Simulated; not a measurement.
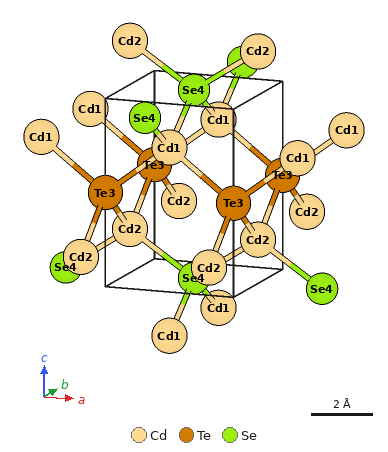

This is the input geometry for a relaxation of crystalline Cd$_{2}$TeSe (built on the database structure type). A ball-and-stick model of the cell of the calculation, seen slightly off an axis.

These are results of an electronic-structure code, DFT, PBEsol, plane waves, PAW, not measurements.

Input
```yaml
crystal:
  lattice:
    - [4.49985249, 0.0, 0.0]
    - [0.0, 4.49985249, 0.0]
    - [0.0, 0.0, 6.32643334]
  atoms:
    - { symbol: Cd, position: [0.5, 0.0, 0.7676849] }
    - { symbol: Cd, position: [0.0, 0.5, 0.2323151] }
    - { symbol: Te, position: [0.0, 0.0, 0.5] }
    - { symbol: Se, position: [0.5, 0.5, 0.0] }
kpoints:
  mp_grid: { grid: [6, 6, 4] }
hamiltonian:
  xc: pbesol
scf:
  occupations: { method: fermi_dirac, width: 0.03 }
relax:
  f_tol: 0.01
  cell: {}
  max_steps: 120
```

Run as
```bash
dft run input.yaml --threads 2 --pin off --max-ram 20275MiB --backend cpu --events-out ev --progress --plain --runs-dir out
```

Where does the relaxation end?

The energy falls by 16.6 meV per cell of the calculation in 3 accepted moves (4 points after the start). Largest force component: 0.02 eV/Å at the start, 0.00085 eV/Å at the end. The pressure goes from −1.33 to 0.00 GPa. At 1 point the geometry stayed and the basis and grid were re-selected for the new cell (energy shift of 0.7 meV per cell of the calculation at most each time). The atoms keep their places relative to the cell (all moves are under 0.005 Å). The volume changes by −3.0 %, with a = b 4.500 → 4.453 Å (−1.0 %), c 6.326 → 6.264 Å (−1.0 %). Among the contacts that change: Cd1–Te3 2.816 → 2.787 Å, Cd1–Se4 2.687 → 2.660 Å. The space group stays P-4m2 (No. 115). The run took 18 s on 2 threads of AMD EPYC 7R13 Processor (Zen 3), on a shared host, peak memory 0.68 GiB.

The end point in the same view:

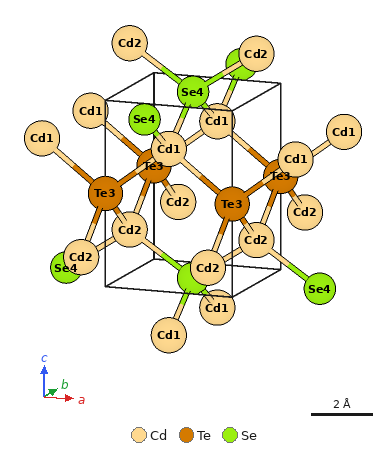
